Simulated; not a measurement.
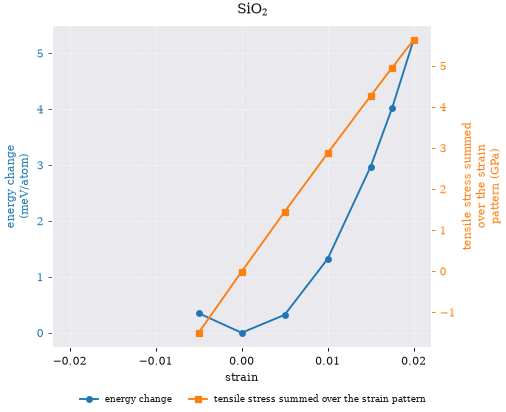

The figure shows the energy change and tensile stress summed over the strain pattern against strain for SiO₂, space group I-42d (No. 122).

Starting cell:
```yaml
crystal:
  lattice:
    - [-2.46250, 2.46250, 3.64367]
    - [2.46250, -2.46250, 3.64367]
    - [2.46250, 2.46250, -3.64367]
  atoms:
    - { symbol: Si, position: [0.00000, 0.00000, 0.00000] }
    - { symbol: Si, position: [0.75000, 0.25000, 0.50000] }
    - { symbol: O, position: [0.97428, 0.62500, 0.84928] }
    - { symbol: O, position: [0.37500, 0.22428, 0.34928] }
    - { symbol: O, position: [0.77572, 0.12500, 0.15072] }
    - { symbol: O, position: [0.87500, 0.02572, 0.65072] }
```

Computed with an electronic-structure code: homogeneous strain of a crystal along one Voigt pattern with engineering shear, fractional coordinates fixed, by plane-wave density functional theory with PAW datasets, free energies less that of the undisturbed cell; scalar-relativistic. Level: LDA, no spin polarisation.

```csv
setting,value
wave cutoff,420 eV
k mesh,8×8×8
occupations,Gaussian
smearing width,0.05 eV
k shift,"(0, 0, 0) (mesh steps)"
start,relaxed
strain pattern,"(1, 0, 0, 0, 0, 0) (xx yy zz yz xz xy with engineering shear)"
```

The points at strain −0.0200, −0.0150 and −0.0100 are left out of the plot. What values does the calculation give there?

| strain | energy change (meV/atom) | tensile stress summed over the strain pattern (GPa) |
| --- | --- | --- |
| −0.0200 | 5.59 | −6.2 |
| −0.0150 | 3.14 | −4.6 |
| −0.0100 | 1.39 | −3.0 |

Run times: 10 of the runs behind this (LDA single point; inputs of 6 atoms) needed 7.5 to 11 s of wall time each (median 7.7 s), on 1 to 2 threads of Intel Xeon 6975P-C (Granite Rapids) or Intel Xeon at 2.5 GHz (Skylake/Cascade Lake). Launch command of the longest: `dft run input.yaml --threads 1 --pin off --max-ram 2560MiB --backend cpu --events-out ev --progress --plain --runs-dir out`. The hosts were shared, so the times are rough. The program was a development build.
